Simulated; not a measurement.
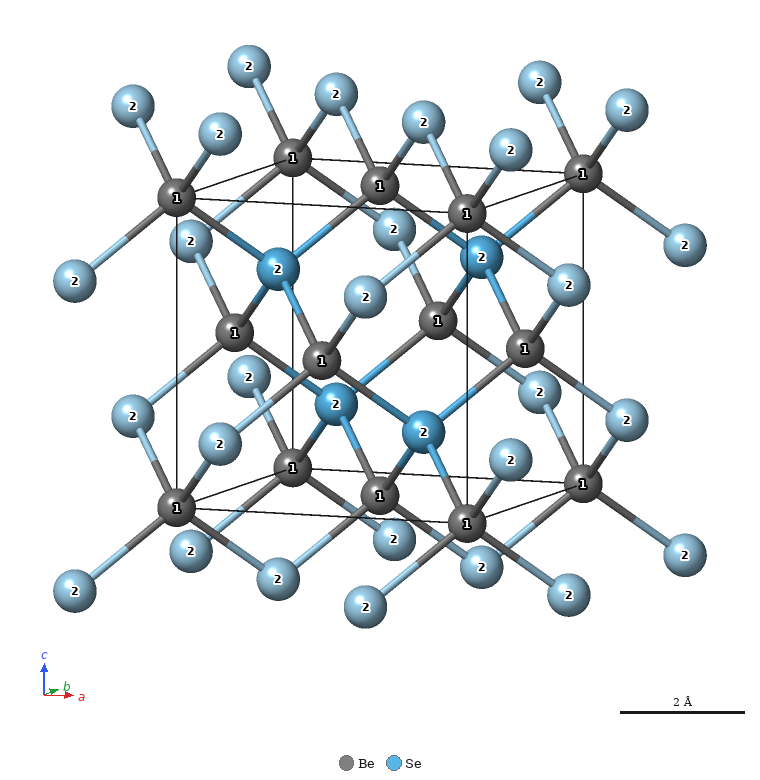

*The starting structure (ball-and-stick view of the cell 4 times as large as that of the calculation, set on its symmetry axes, seen slightly off an axis; neighbours outside the cell are drawn fainter; atoms are numbered from 1 in the order of the input).*

Near neighbours in the crystal (not all of them lie inside the picture): Be has 4 Se at 2.20 Å; Se has 4 Be at 2.20 Å.

**Geometry relaxation, with input and output: BeSe**

System: BeSe (F-43m, 2 atoms in the cell).
Method: DFT PBEsol, scalar-relativistic, plane waves, PAW, no spin polarisation.

The structure derives from an entry of the Crystallography Open Database. Figures and captions count atoms from 1; the log counts them from 0 in places.

Input
```yaml
crystal:
  lattice:
    - [0.0, 2.535, 2.535]
    - [2.535, 0.0, 2.535]
    - [2.535, 2.535, 0.0]
  atoms:
    - { symbol: Be, position: [0.0, 0.0, 0.0] }
    - { symbol: Se, position: [0.25, 0.25, 0.25] }
basis:
  ecutwfc: 420
kpoints:
  mp_grid: { grid: [10, 10, 10] }
hamiltonian:
  xc: pbesol
scf:
  occupations: { method: gaussian, width: 0.02 }
output:
  forces: true
  stress: true
  eigenvalues: true
  write_density: true
  write_potential: true
  elf: true
  volumetric_format: npy
relax:
  adjacent_minimum: "off"
  f_tol: 0.005
  max_steps: 80
  cell: { stress_tol: 0.05 }
```

Hardware: 1 thread of AMD EPYC (Zen 5), 192 GiB of memory available, shared host.

Launch command:
```bash
dft run input.yaml --threads 1 --pin off --max-ram 2560MiB --backend cpu --events-out ev --progress --plain --runs-dir out
```

Log
```
Engine: dft, x86_64-unknown-linux-gnu
Pseudopotentials: kind: paw
Pseudopotential: Be, paw, valence charge 2, recommended cutoff 420 eV (normal), Be.paw
Pseudopotential: Se, paw, valence charge 16, recommended cutoff 420 eV (normal), Se.paw
Functional definition: PBEsol
  exchange = pbesol_x
  correlation = pbesol_c
Crystal: 2 atoms, lattice volume = 32.581 Å³
Basis set: ecut = 420 eV, 609 PW (Γ), exchange–correlation on 48×48×48 points (8 copies of the dense FFT grid, shifted against one another)
Bands: 13, of which v1, the nominal top of the filled ones, is band 9 counted from 1 (8 counted from 0)
Symmetry: 24 space group operations
Space group: F-43m (ITA 216), of the structure as read, at distance tolerance 3.2e-5 Å
k-points: 47 of 1000 (time reversal used)
Non-local potential: Be, projectors of the file, l = 0: 2, l = 1: 2, l = 2: 1
Non-local potential: Se, projectors of the file, l = 0: 2, l = 1: 2, l = 2: 3, l = 3: 1
PAW form: soft (Blöchl's): semilocal exchange-correlation on the pseudo side does not see the compensation charge
PAW frozen core: Be, regenerated for the run's functional, and the local potential with it (the file was generated under x = pbe(κ = 0.804, μ = 0.2195149727645171), c = pbe(β = 0.06672455060314922))
PAW frozen core: Se, regenerated for the run's functional, and the local potential with it (the file was generated under x = pbe(κ = 0.804, μ = 0.2195149727645171), c = pbe(β = 0.06672455060314922))
PAW one-centre angular grid: Be, 110 points (default); XC on 64 Gauss nodes
PAW one-centre angular grid: Se, 590 points (default); XC on 64 Gauss nodes
Initial density: superposition of atomic densities (neutral atoms: chi_scale 0, normalization atom), corrected by the library's trained network
Initial wavefunctions: pseudopotential atomic-orbital guess
Functional: x = pbesol(κ = 0.804, μ = 0.12345679012345678), c = pbesol(β = 0.046)
SCF iter   1: F=—  HF=-5516.152796 eV  |F-HF|=—  |Δ(HF+E_count)|=         —  Δρ=2.17e-3  dr2=2.17e-3  ethr=1.77e-3  ⟨swp⟩=6.3  Hψ=3762  notcnv=0
preconditioner: auto → none  [insulator: Δε(μ)=2.376 eV  Ē_g=12.362 eV  σ=0.020 eV  W_gap=1.00  n_scr=8 (ndim 8)  ℏωp=18.4 eV  f_vac=0.008  D(μ)=0.00/eV (n_scr^D=0)  ε∞_Penn≈3.2]
SCF iter   2: F=—  HF=-5516.151994 eV  |F-HF|=—  |Δ(HF+E_count)|=   8.02e-4  Δρ=8.66e-4  dr2=2.95e-4  ethr=1.21e-5  ⟨swp⟩=2.9  Hψ=1551  notcnv=0
SCF iter   3: F=—  HF=-5516.151990 eV  |F-HF|=—  |Δ(HF+E_count)|=   3.68e-6  Δρ=2.92e-4  dr2=2.17e-5  ethr=1.64e-6  ⟨swp⟩=2.0  Hψ=799  notcnv=0
SCF iter   4: F=—  HF=-5516.151992 eV  |F-HF|=—  |Δ(HF+E_count)|=   1.50e-6  Δρ=9.33e-5  dr2=1.77e-6  ethr=1.21e-7  ⟨swp⟩=2.0  Hψ=1032  notcnv=0
SCF iter   5: F=—  HF=-5516.151993 eV  |F-HF|=—  |Δ(HF+E_count)|=   9.68e-7  Δρ=2.09e-5  dr2=1.09e-7  ethr=9.83e-9  ⟨swp⟩=2.1  Hψ=706  notcnv=0
SCF iter   6: F=-5516.151993 eV  HF=-5516.151993 eV  |F-HF|=5.80e-10  |Δ(HF+E_count)|=   5.28e-8  Δρ=2.17e-6  dr2=1.61e-9  ethr=5.56e-10  ⟨swp⟩=6.9  Hψ=2933  notcnv=0
SCF 1 converged in 6 iterations: F = -5516.151993 eV  dr2 = 1.61e-9
  greatest PAW one-centre occupation: 1.000 electrons in one spin orbital (limit 2), on the Se atom at site 1 (counted from 0), in its partial waves of l = 2
relax step   1: F+E_penalty+E_count = -5516.15199300 eV  Δ(F+E_penalty+E_count) = +0.000e0 eV  max|allowed force component| = 1.703e-16 eV/Å  Δτ_max = 0.0000 Å  P = +2.943 GPa  Ω = 32.581 Å³  (6 SCF iters, dr2 threshold 1.00e-7 eV, accepted)
Crystal: 2 atoms, lattice volume = 33.450 Å³
Basis set: ecut = 420 eV, 645 PW (Γ), exchange–correlation on 48×48×48 points (8 copies of the dense FFT grid, shifted against one another)
Initial density: handed on by an earlier stage of this run
Initial wavefunctions: those handed on with the density
iter 1 solved again at ethr=1.03e-5 eV; its pass at ethr=3.10e-3 eV (dr2=1.86e-3 eV) is discarded
SCF iter   1: F=—  HF=-5516.162191 eV  |F-HF|=—  |Δ(HF+E_count)|=         —  Δρ=1.89e-3  dr2=1.91e-3  ethr=1.03e-5  ⟨swp⟩=1.7  Hψ=4194  notcnv=0
preconditioner: auto → none  [insulator: Δε(μ)=2.450 eV  Ē_g=12.205 eV  σ=0.020 eV  W_gap=1.00  n_scr=14 (ndim 8)  ℏωp=18.2 eV  f_vac=0.008  D(μ)=0.00/eV (n_scr^D=0)  ε∞_Penn≈3.2]
SCF iter   2: F=—  HF=-5516.161617 eV  |F-HF|=—  |Δ(HF+E_count)|=   5.75e-4  Δρ=6.13e-4  dr2=2.01e-4  ethr=1.03e-5  ⟨swp⟩=2.3  Hψ=870  notcnv=0
SCF iter   3: F=—  HF=-5516.161577 eV  |F-HF|=—  |Δ(HF+E_count)|=   3.98e-5  Δρ=1.16e-4  dr2=4.15e-6  ethr=1.12e-6  ⟨swp⟩=2.0  Hψ=783  notcnv=0
SCF iter   4: F=—  HF=-5516.161581 eV  |F-HF|=—  |Δ(HF+E_count)|=   4.10e-6  Δρ=3.90e-5  dr2=4.10e-7  ethr=1.11e-9  ⟨swp⟩=11.0  Hψ=5633  notcnv=0
SCF iter   5: F=-5516.161581 eV  HF=-5516.161581 eV  |F-HF|=2.20e-8  |Δ(HF+E_count)|=   1.98e-7  Δρ=1.06e-5  dr2=2.46e-8  ethr=1.11e-9  ⟨swp⟩=8.6  Hψ=4233  notcnv=0
SCF 2 converged in 5 iterations: F = -5516.161581 eV  dr2 = 2.46e-8
  Residual-converged pass: ⟨swp⟩=1.0  Hψ=799  notcnv=0  max |occ|·‖R‖ = 7.1e-9 eV (tolerance 1.0e-8 eV)  dr2=2.46e-8  dr2_onsite=1.81e-9  max |Δocc| = 0.0e0
relax step   2: F+E_penalty+E_count = -5516.16158113 eV  Δ(F+E_penalty+E_count) = -9.588e-3 eV  max|allowed force component| = 6.245e-17 eV/Å  Δτ_max = 0.0000 Å  P = +0.668 GPa  Ω = 33.450 Å³  energy of the carried Pulay correction = -8.006e-5 eV  (5 SCF iters, dr2 threshold 2.00e-7 eV, accepted)
Crystal: 2 atoms, lattice volume = 33.714 Å³
iter 1 solved again at ethr=9.34e-7 eV; its pass at ethr=3.10e-3 eV (dr2=1.68e-4 eV) is discarded
SCF iter   1: F=—  HF=-5516.162182 eV  |F-HF|=—  |Δ(HF+E_count)|=         —  Δρ=5.52e-4  dr2=1.65e-4  ethr=9.34e-7  ⟨swp⟩=2.0  Hψ=4135  notcnv=0
preconditioner: auto → none  [insulator: Δε(μ)=2.466 eV  Ē_g=12.152 eV  σ=0.020 eV  W_gap=1.00  n_scr=14 (ndim 8)  ℏωp=18.1 eV  f_vac=0.008  D(μ)=0.00/eV (n_scr^D=0)  ε∞_Penn≈3.2]
SCF iter   2: F=—  HF=-5516.162134 eV  |F-HF|=—  |Δ(HF+E_count)|=   4.81e-5  Δρ=1.82e-4  dr2=1.81e-5  ethr=9.17e-7  ⟨swp⟩=1.2  Hψ=634  notcnv=0
SCF iter   3: F=—  HF=-5516.162131 eV  |F-HF|=—  |Δ(HF+E_count)|=   3.07e-6  Δρ=3.52e-5  dr2=3.31e-7  ethr=1.00e-7  ⟨swp⟩=2.0  Hψ=795  notcnv=0
SCF iter   4: F=-5516.162131 eV  HF=-5516.162131 eV  |F-HF|=1.35e-8  |Δ(HF+E_count)|=   1.78e-8  Δρ=1.24e-5  dr2=4.26e-8  ethr=1.11e-9  ⟨swp⟩=9.5  Hψ=4825  notcnv=0
SCF 3 converged in 4 iterations: F = -5516.162131 eV  dr2 = 4.26e-8
  Residual-converged pass: ⟨swp⟩=1.1  Hψ=803  notcnv=0  max |occ|·‖R‖ = 7.0e-9 eV (tolerance 1.0e-8 eV)  dr2=4.26e-8  dr2_onsite=8.99e-9  max |Δocc| = 0.0e0
relax step   3: F+E_penalty+E_count = -5516.16213087 eV  Δ(F+E_penalty+E_count) = -5.497e-4 eV  max|allowed force component| = 4.799e-17 eV/Å  Δτ_max = 0.0000 Å  P = +0.032 GPa  Ω = 33.714 Å³  energy of the carried Pulay correction = -1.040e-4 eV  (4 SCF iters, dr2 threshold 2.00e-7 eV, accepted)
Basis set: ecut = 420 eV, 645 PW (Γ), exchange–correlation on 50×50×50 points (8 copies of the dense FFT grid, shifted against one another)
Initial wavefunctions: pseudopotential atomic-orbital guess (no wavefunctions were taken with the density)
iter 1 solved again at ethr=4.69e-7 eV; its pass at ethr=3.10e-3 eV (dr2=8.45e-5 eV) is discarded
SCF iter   1: F=—  HF=-5516.161542 eV  |F-HF|=—  |Δ(HF+E_count)|=         —  Δρ=6.31e-4  dr2=2.86e-6  ethr=4.69e-7  ⟨swp⟩=2.0  Hψ=5119  notcnv=0
preconditioner: auto → none  [insulator: Δε(μ)=2.467 eV  Ē_g=12.151 eV  σ=0.020 eV  W_gap=1.00  n_scr=14 (ndim 8)  ℏωp=18.1 eV  f_vac=0.007  D(μ)=0.00/eV (n_scr^D=0)  ε∞_Penn≈3.2]
SCF iter   2: F=—  HF=-5516.162077 eV  |F-HF|=—  |Δ(HF+E_count)|=   5.35e-4  Δρ=3.16e-4  dr2=7.28e-7  ethr=1.59e-8  ⟨swp⟩=2.0  Hψ=715  notcnv=0
SCF iter   3: F=—  HF=-5516.162242 eV  |F-HF|=—  |Δ(HF+E_count)|=   1.65e-4  Δρ=1.57e-5  dr2=3.46e-9  ethr=4.05e-9  ⟨swp⟩=2.0  Hψ=709  notcnv=0
SCF iter   4: F=—  HF=-5516.162243 eV  |F-HF|=—  |Δ(HF+E_count)|=   3.96e-7  Δρ=9.65e-7  dr2=2.93e-10  ethr=1.92e-11  ⟨swp⟩=2.0  Hψ=1011  notcnv=0
SCF iter   5: F=-5516.162243 eV  HF=-5516.162243 eV  |F-HF|=4.55e-12  |Δ(HF+E_count)|=  2.12e-10  Δρ=2.57e-7  dr2=1.98e-11  ethr=1.00e-12  ⟨swp⟩=3.7  Hψ=2771  notcnv=0
SCF 4 converged in 5 iterations: F = -5516.162243 eV  dr2 = 1.98e-11
relax step   4: F+E_penalty+E_count = -5516.16224254 eV  Δ(F+E_penalty+E_count) = -1.117e-4 eV  max|allowed force component| = 9.830e-17 eV/Å  Δτ_max = 0.0000 Å  P = +0.034 GPa  Ω = 33.714 Å³  stress off target by 3.36e-2 GPa  SCF on the basis re-selected at this cell (its energy is not comparable with the rows above)  (5 SCF iters)
```

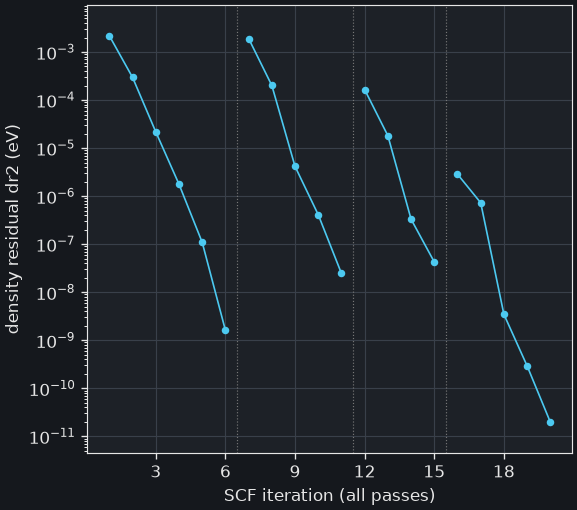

*Convergence of the self-consistent field: density residual dr2 against the SCF iteration. The dotted lines part the SCF passes of the relaxation: geometry steps, rejected trials and re-solves on a re-selected basis.*

The passes take 6, 5, 4 and 5 iterations.

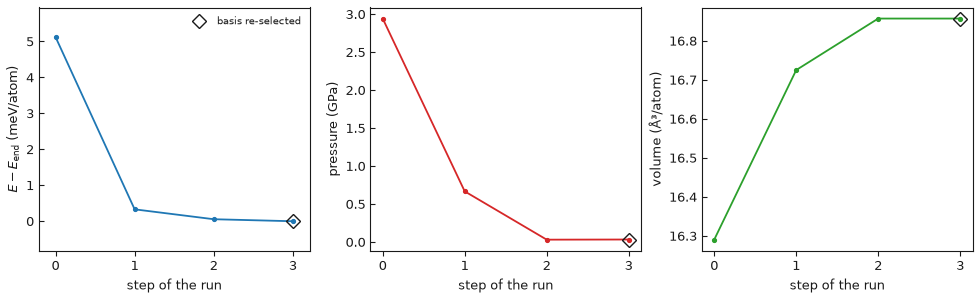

*Progress of the relaxation, step by step (the first geometry is step 0 here and step 1 in the log).*

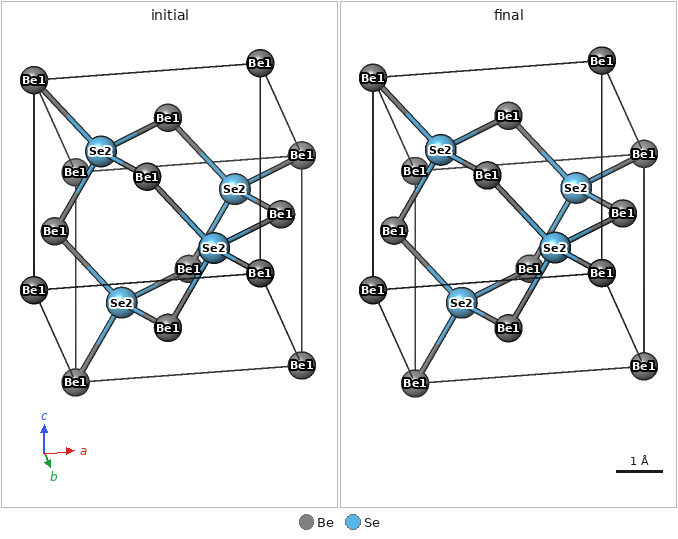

*Before (left) and after (right) the relaxation, at one scale (ball-and-stick view of the cell 4 times as large as that of the calculation, set on its symmetry axes, seen at an oblique angle).*

After 2 geometry steps the energy has fallen by 5.1 meV per atom. All forces vanish by symmetry, so only the cell relaxes. Pressure: 2.94 GPa at the start and 0.03 GPa at the end. No atom moves by more than 0.005 Å relative to the cell. The volume changes by +3.5 %, with a = b = c 5.070 → 5.128 Å (+1.1 %). Among the contacts that change: Be1–Se2 2.195 → 2.221 Å. The space group stays F-43m (No. 216). A last SCF at the same geometry on a re-selected plane-wave basis shifts the energy by −0.1 meV per atom. (Atoms are counted from 1 in the order of the input.)

```
basis re-selected at this cell: Δ(F+E_penalty+E_count) = -1.117e-4 eV, ΔP = +0.002 GPa vs the last step (what re-selecting the basis moved, of the pressure what is left beyond the Pulay correction that the steps carried, after the strain that the cell walked since its last selection, with what the two solves' SCF thresholds leave and, on support functions, any second-order correction that the steps lacked; it is no measure of the basis error at this ecutwfc). The dense FFT grid was sized anew with the basis: this SCF ran on 25×25×25 points, the steps before it on 24×24×24, so part of this shift can come from that change (see relax.cell in the input reference). This SCF's stress stands 3.36e-2 GPa from its target on what of the cell is left free (relax.cell.stress_tol is 5.00e-2 GPa) and its largest allowed force component is 9.83e-17 eV/Å (relax.f_tol is 5.00e-3 eV/Å): within both
SCF converged after 5 iterations
Free energy (F): -5516.162243 eV
Harris-Foulkes:  -5516.162243 eV  (|F-HF|=4.55e-12)
Internal energy: -5516.162243 eV  (E = F + TS)
E sigma→0 (E₀):  -5516.162243 eV
Fermi energy:    8.246661 eV
--- Per-component energies (eV) ---
  E_band       = -383.782570
  E_kinetic    = 139.432714
  E_local      = -2516.041990  (includes V_loc(G=0)·N_el)
  E_nonlocal   = -588.895221
  E_hartree    = 1241.758429
  E_xc         = -123.180663
  E_vxc        = -119.280139  (∫ρ·V_xc dr)
  E_paw        = -1924.549492  (= ΣΔE_a)
  E_vpaw       = 217.485633  (= ΣTr[D̂ρ^β])
  E_aug_tail   = -0.000563  (compensation charges beyond the density's cutoff)
  E_ewald      = -1745.703439
  E_core_change = 1.017982  (= ΣΔE_core)
  E_smearing   = -0.000000  (= −TS)
  E_closure    = 0.000000  (closes the sum)
  Σ components = -5516.162243   (vs F -5516.162243, Δ=0.00e0)
--- Forces (eV/Å), atoms counted from 1 ---
  atom   1  Be    -0.00000000    -0.00000000    -0.00000000
  atom   2  Se    -0.00000000    -0.00000000    -0.00000000
  max |Σ_I F_I| component: 2.10e-16 eV/Å
--- Stress (GPa, compression-positive) ---
        0.033649       0.000000      -0.000000
        0.000000       0.033649       0.000000
       -0.000000       0.000000       0.033649
  P = ⅓ Tr σ = 0.0336 GPa (0.336 kbar)
--- Band table (eV; the first three rows and the last of 47) ---
  k-point 0: bands = ["-39.7316", "-39.7316", "-39.7316", "-39.7249", "-39.7249", "-6.8762", "7.0141", "7.0141", "7.0141", "11.3017", "12.0037", "12.0037", "12.0037"]
  k-point 1: bands = ["-39.7315", "-39.7315", "-39.7315", "-39.7249", "-39.7249", "-6.7756", "6.0765", "6.8704", "6.8704", "11.5142", "12.2426", "12.2426", "12.7449"]
  k-point 2: bands = ["-39.7313", "-39.7313", "-39.7313", "-39.7249", "-39.7249", "-6.4903", "4.3814", "6.5486", "6.5486", "11.4911", "12.7224", "12.7224", "14.4781"]
  k-point 46: bands = ["-39.7311", "-39.7305", "-39.7298", "-39.7252", "-39.7245", "-5.0007", "2.4209", "3.3039", "3.6927", "12.2208", "13.5369", "15.0341", "15.9259"]
--- Relaxed structure (3 steps of the walk, 3 accepted, 1 SCFs on fresh bases) ---
  F+E_penalty+E_count = -5516.16224254 eV   max|allowed force component| = 9.830e-17 eV/Å   (the final SCF, on the basis selected at the relaxed cell)
  cell:  # Å, volume = 33.7143 Å³
    - [3.394791616916687e-33, 2.5640590759535122, 2.5640590759535122]
    - [2.5640590759535122, 7.687642554631222e-33, 2.5640590759535122]
    - [2.5640590759535122, 2.5640590759535122, 7.732227059919057e-33]
  atoms:
    - { symbol: Be, position: [-6.457753265203749e-34, 7.850602008679068e-34, 7.787290702157462e-34] }
    - { symbol: Se, position: [0.25, 0.25, 0.25] }
```

Trajectory as extended XYZ (Å, eV, eV/Å), 4 frames, from step=1 to step=4
```
2
Lattice="0.0000 2.5350 2.5350 2.5350 0.0000 2.5350 2.5350 2.5350 0.0000" Properties=species:S:1:pos:R:3:forces:R:3 step=1 energy=-5516.15199 pressure_GPa=2.94
Be    0.0000    0.0000    0.0000    0.0000   0.0000   0.0000
Se    1.2675    1.2675    1.2675    0.0000   0.0000   0.0000
2
Lattice="0.0000 2.5573 2.5573 2.5573 0.0000 2.5573 2.5573 2.5573 0.0000" Properties=species:S:1:pos:R:3:forces:R:3 step=2 energy=-5516.16158 pressure_GPa=0.67
Be    0.0000    0.0000    0.0000    0.0000   0.0000   0.0000
Se    1.2787    1.2787    1.2787    0.0000   0.0000   0.0000
2
Lattice="0.0000 2.5641 2.5641 2.5641 0.0000 2.5641 2.5641 2.5641 0.0000" Properties=species:S:1:pos:R:3:forces:R:3 step=3 energy=-5516.16213 pressure_GPa=0.03
Be    0.0000    0.0000    0.0000    0.0000   0.0000   0.0000
Se    1.2820    1.2820    1.2820    0.0000   0.0000   0.0000
2
Lattice="0.0000 2.5641 2.5641 2.5641 0.0000 2.5641 2.5641 2.5641 0.0000" Properties=species:S:1:pos:R:3:forces:R:3 step=4 energy=-5516.16224 pressure_GPa=0.03
Be    0.0000    0.0000    0.0000    0.0000   0.0000   0.0000
Se    1.2820    1.2820    1.2820    0.0000   0.0000   0.0000
```

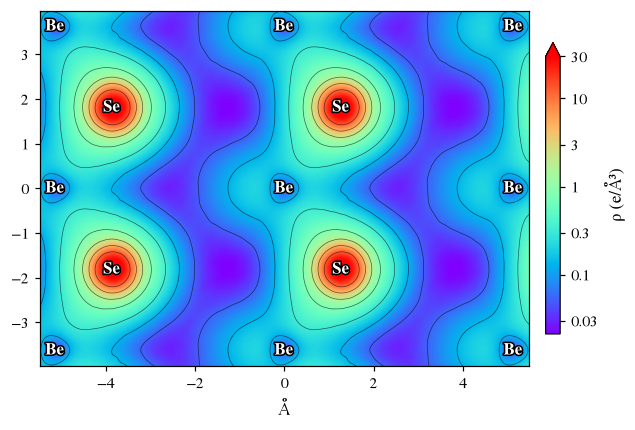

*Valence electron density on the (110) plane of the conventional cell.*

The section cuts through Be and Se sites. Be–Se (2.22 Å): ρ is about 0.6 e/Å³ halfway. Away from the nuclei the density in this plane falls to 0.02 e/Å³ at its lowest. The plotted fields are those of the smooth pseudo-waves, so they aren't physical inside the PAW spheres.

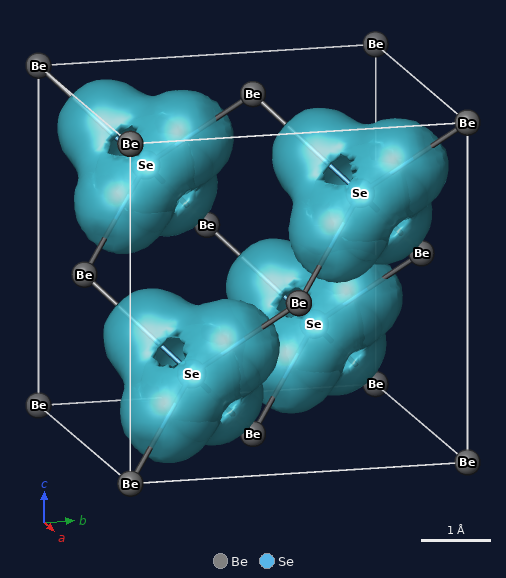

*Isosurface of the ELF at 0.75 (cyan), seen slightly off an axis. Core shells and regions of very low density are left out. Sticks mark near contacts. The outline is the cell set on symmetry axes.*

Profiles from the grid: Be–Se (2.22 Å): the ELF peaks at about 0.90 between the atoms, which marks a shared but strongly polarised pair.

Results in brief

| quantity | value |
| --- | --- |
| outcome | converged |
| space group (tolerance 0.01 Å) | F-43m (216) |
| electrons treated | 18 |
| free energy | −5516.1622 eV |
| Fermi energy | 8.247 eV |
| gap on the k-point mesh | 2.47 eV |
| pressure | 0.03 GPa |
| final volume | 33.71 Å³ |
| largest force (length of the vector) at the end | under 0.001 eV/Å |
| final cell | a = 3.626 Å, b = 3.626 Å, c = 3.626 Å, α = 60.00°, β = 60.00°, γ = 60.00° |
| wall time | 4 s |
| peak memory | 0.36 GiB |
